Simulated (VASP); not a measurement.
**Two runs on TiAl**

System: TiAl (Pm-3m, 2 atoms in the cell).
Method of run A: Kohn-Sham DFT of a periodic cell, r2SCAN, VASP PAW PBE potentials, recommended, no spin polarisation (VASP 6.6.1).

The structure derives from a Materials Project entry. 

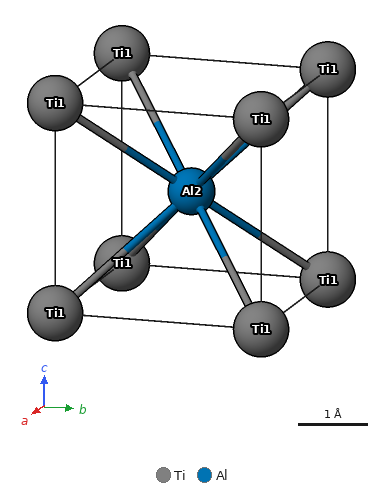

Figure 1. The input geometry (ball-and-stick view of the cell of the calculation, seen slightly off an axis; atoms are numbered from 1 in the order of the input). An atom can appear more than once, as a periodic image. Near neighbours in the periodic cell (some may lie outside the picture): Ti has 8 Al at 2.75 Å; Al has 8 Ti at 2.75 Å.

**INCAR, run A**
```
SYSTEM = TiAl
PREC     = Accurate       ! precision mode
ENCUT    = 600            ! plane-wave cutoff, eV
EDIFF    = 1E-7           ! SCF threshold, eV
ISMEAR   = 0              ! smearing method
SIGMA    = 0.1            ! smearing width, eV
LREAL    = .False.        ! projectors in reciprocal space
LASPH    = .True.         ! aspherical terms in the spheres
NELM     = 80             ! most SCF steps
ALGO     = Normal         ! electronic algorithm
ISIF     = 3              ! what is computed and relaxed
LWAVE    = .False.        ! write WAVECAR
LCHARG   = .False.        ! write CHGCAR
METAGGA  = R2SCAN         ! meta-GGA
LMIXTAU  = .True.       
IBRION   = 2              ! ionic algorithm
NSW      = 90             ! ionic steps
EDIFFG   = -0.005         ! ionic threshold
```

**KPOINTS, run A**
```
regular mesh
0
Gamma
  14 14 14
  0 0 0
```

**POSCAR, run A**
```
TiAl
1.0
    3.1790640000      0.0000000000      0.0000000000
    0.0000000000      3.1790640000      0.0000000000
    0.0000000000      0.0000000000      3.1790640000
Ti Al
1 1
Direct
    0.0000000000      0.0000000000      0.0000000000
    0.5000000000      0.5000000000      0.5000000000
```

Command:
```bash
cat potpaw_PBE.64/Ti_sv/POTCAR potpaw_PBE.64/Al/POTCAR > POTCAR
mpirun -np 1 vasp_std > vasp.out
```

Hardware: 1 thread of Intel Xeon (Granite Rapids), 360 GiB of memory available, shared host.

**OSZICAR and lines of OUTCAR (run A)**
```
N       E                     dE             d eps       ncg     rms          rms(c)
DAV:   1     0.913530428879E+02    0.91353E+02   -0.83359E+03  2640   0.158E+03
DAV:   2    -0.175189868004E+02   -0.10887E+03   -0.10636E+03  2658   0.371E+02
DAV:   3    -0.246210871953E+02   -0.71021E+01   -0.66901E+01  4211   0.871E+01
DAV:   4    -0.249599491626E+02   -0.33886E+00   -0.33240E+00  3510   0.162E+01
DAV:   5    -0.249757785951E+02   -0.15829E-01   -0.15817E-01  3824   0.294E+00    0.113E+01
DAV:   6    -0.204454260607E+02    0.45304E+01   -0.16243E+01  3663   0.583E+01    0.298E+00
DAV:   7    -0.202155434354E+02    0.22988E+00   -0.16034E+00  3093   0.172E+01    0.179E+00
[...]
DAV:   2    -0.203161724524E+02    0.37108E-02   -0.25731E-02  3006   0.216E+00    0.121E-01
DAV:   3    -0.203159819062E+02    0.19055E-03   -0.13646E-03  3248   0.394E-01    0.382E-02
DAV:   4    -0.203159768600E+02    0.50461E-05   -0.31905E-04  3333   0.156E-01    0.161E-02
DAV:   5    -0.203160381483E+02   -0.61288E-04   -0.22111E-04  3471   0.124E-01    0.251E-02
DAV:   6    -0.203160406067E+02   -0.24584E-05   -0.13715E-05  2937   0.538E-02    0.176E-02
DAV:   7    -0.203160542710E+02   -0.13664E-04   -0.37622E-05  3542   0.668E-02    0.425E-03
DAV:   8    -0.203160534470E+02    0.82393E-06   -0.51743E-06  2935   0.313E-02    0.521E-03
DAV:   9    -0.203160532721E+02    0.17491E-06   -0.10228E-06  3152   0.112E-02    0.103E-03
DAV:  10    -0.203160531732E+02    0.98892E-07   -0.30635E-07  2626   0.885E-03
   3 F= -.20316053E+02 E0= -.20310969E+02  d E =-.456538E-03
[... from OUTCAR:]
  free energy    TOTEN  =       -20.31605317 eV
  energy without entropy =      -20.30588569  energy(sigma->0) =      -20.31096943
 E-fermi :   8.9188     XC(G=0): -11.9294     alpha+bet :-16.4852
  free  energy   TOTEN  =       -20.3160531732 eV
  energy  without entropy=      -20.3058856945  energy(sigma->0) =      -20.31096943
```

For run B the input was changed thus:
```diff
+LUSE_VDW = .True.       
+IVDW_NL  = 2            
+BPARAM   = 11.95        
+CPARAM   = 0.0093
```

How does run B compare with run A?

The total energies belong to different models, so their difference says nothing on which is more stable or more accurate. The volume per atom goes from 15.96 to 15.88 Å³. The SCF takes 42 iterations over all geometry steps against 41.

**OSZICAR and lines of OUTCAR (run B)**
```
N       E                     dE             d eps       ncg     rms          rms(c)
DAV:   1     0.916256540179E+02    0.91626E+02   -0.83330E+03  2640   0.158E+03
DAV:   2    -0.172193529285E+02   -0.10885E+03   -0.10634E+03  2658   0.371E+02
DAV:   3    -0.243168495306E+02   -0.70975E+01   -0.66848E+01  4208   0.870E+01
DAV:   4    -0.246554441307E+02   -0.33859E+00   -0.33274E+00  3507   0.162E+01
DAV:   5    -0.246711816224E+02   -0.15737E-01   -0.15724E-01  3794   0.294E+00    0.114E+01
DAV:   6    -0.200998137916E+02    0.45714E+01   -0.16374E+01  3654   0.586E+01    0.299E+00
DAV:   7    -0.198717332934E+02    0.22808E+00   -0.16013E+00  3085   0.171E+01    0.180E+00
[...]
DAV:   3    -0.199725811171E+02    0.67034E-03   -0.49294E-03  3264   0.748E-01    0.712E-02
DAV:   4    -0.199725737240E+02    0.73931E-05   -0.11296E-03  3335   0.294E-01    0.301E-02
DAV:   5    -0.199728022512E+02   -0.22853E-03   -0.81085E-04  3485   0.236E-01    0.484E-02
DAV:   6    -0.199728136449E+02   -0.11394E-04   -0.49977E-05  2925   0.103E-01    0.338E-02
DAV:   7    -0.199728680574E+02   -0.54412E-04   -0.13701E-04  3555   0.128E-01    0.833E-03
DAV:   8    -0.199728654543E+02    0.26031E-05   -0.18941E-05  2917   0.603E-02    0.996E-03
DAV:   9    -0.199728667248E+02   -0.12705E-05   -0.37246E-06  3273   0.212E-02    0.178E-03
DAV:  10    -0.199728662388E+02    0.48599E-06   -0.10129E-06  2786   0.162E-02    0.303E-04
DAV:  11    -0.199728661796E+02    0.59241E-07   -0.54333E-08  1396   0.336E-03
   3 F= -.19972866E+02 E0= -.19967812E+02  d E =-.155998E-02
[... from OUTCAR:]
  free energy    TOTEN  =       -19.97286618 eV
  energy without entropy =      -19.96275691  energy(sigma->0) =      -19.96781155
 E-fermi :   8.9646     XC(G=0): -11.9685     alpha+bet :-16.5715
  free  energy   TOTEN  =       -19.9728661796 eV
  energy  without entropy=      -19.9627569127  energy(sigma->0) =      -19.96781155
```

**The two runs side by side**

| quantity | run A | run B |
| --- | --- | --- |
| outcome | converged | converged |
| free energy per atom (eV) | −10.1580 | −9.9864 |
| energy per atom, smearing taken to zero (eV) | −10.1555 | −9.9839 |
| gap on the mesh (eV) | 0.00 | 0.00 |
| pressure (GPa) | 0.01 | 0.00 |
| volume per atom (Å³) | 15.96 | 15.88 |
| largest force (eV/Å) | 0.000 | 0.000 |
| SCF iterations | 41 | 42 |
| irreducible k-points | 120 | 120 |

Of two timed runs behind this (inputs of 2 atoms), the shorter took 6.2 min of wall time and the longer 6.8 min, on one MPI rank of Intel Xeon 6975P-C (Granite Rapids). Of these: r2SCAN cell relaxation, 6.2 min. The machines were shared with other jobs.
